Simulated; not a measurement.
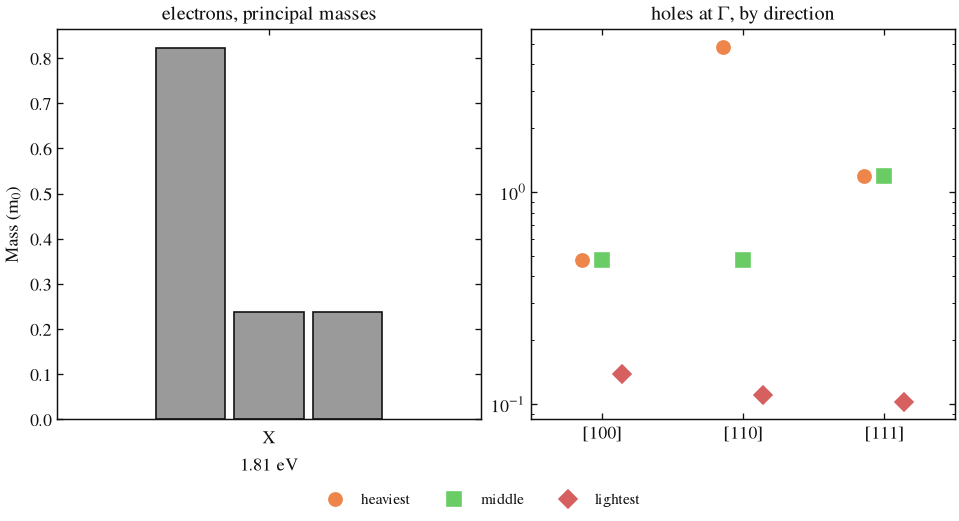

Effective masses at the band extrema of zincblende AlAs, space group F-43m, 2 atoms in the primitive cell, in a cell relaxed beforehand (cubic a = 5.678 Å), in units of the free-electron mass, from finite differences of the levels. Left, the three principal masses of each conduction valley, with its energy above the valence top; right, the masses of the bands that meet at the valence top.

Level of theory: r2SCAN, all-electron LAPW, no spin polarisation, no spin-orbit coupling, 8×8×8 k mesh, fixed occupations.

What are the masses of the lowest valley?

Answer. It lies at X, 1.81 eV above the valence top, with one mass of 0.822 and two of 0.238. Its 3 equivalent valleys give a density-of-states mass N^(2/3) (m1 m2 m3)^(1/3) = 0.749, and averaged over them a conductivity mass 3/(1/m1 + 1/m2 + 1/m3) = 0.312.

How do the hole masses depend on direction?

Answer. Along [100] 0.476, 0.476 and 0.139; along [110] 4.82, 0.476 and 0.11; along [111] 1.19, 1.19 and 0.103.

Spin-orbit coupling is left out, which matters for As. LDA, GGA and most meta-GGA functionals understate gaps. Without spin-orbit coupling the bands that meet at the top aren't the heavy and light holes of experiment. An understated gap makes light masses too light.

Timing: the run behind this (2 atoms in its input) needed 17 s (wall time) on one thread of Arm Neoverse V1, with a peak memory of 0.3 GiB. Launch command: `dft run input.yaml --threads 1 --pin off --max-ram 3072MiB --backend cpu --events-out ev --progress --plain --runs-dir out`. The host was shared with other jobs. The program was a development build.
